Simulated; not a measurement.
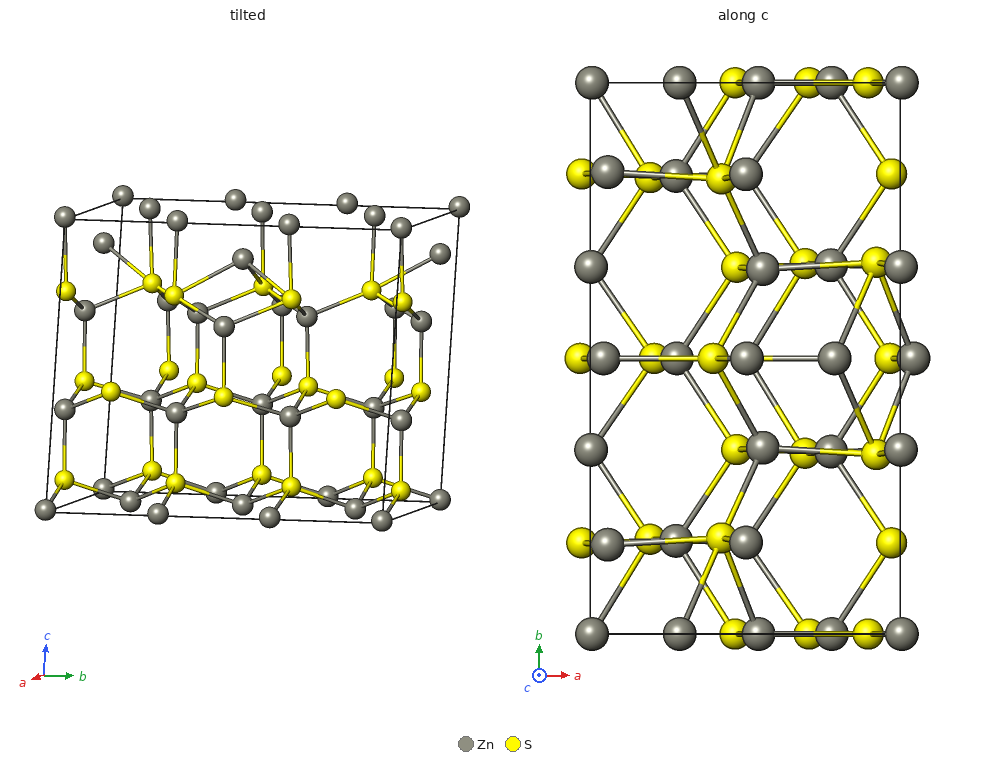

Structure drawing (ball-and-stick), viewed slightly off an axis and along the c axis. The conventional unit cell is drawn as a box.

The box has a = 6.66 Å, b = 11.54 Å, c = 9.71 Å, α = 90.00°, β = 103.22°, γ = 90.00°.

The composition is Zn10S9.

> Identify the Bravais lattice.

Base-centred monoclinic.

> How far does the bonding extend?

The bonds build a three-dimensional framework.

Starting structure: a structure listed in the Materials Project, repeated into a supercell with a point defect put in. The cell was then strained or its atoms displaced on purpose. The atoms were relaxed in a fixed cell with DFT PBE, scalar-relativistic, plane waves, PAW.

A run of the PBE relaxation behind this (19 atoms in its input) took 29 s (wall time) on 4 threads of Arm Neoverse V2, with a peak memory of 1.2 GiB. The host was shared, so the time is rough. The program was a development build.
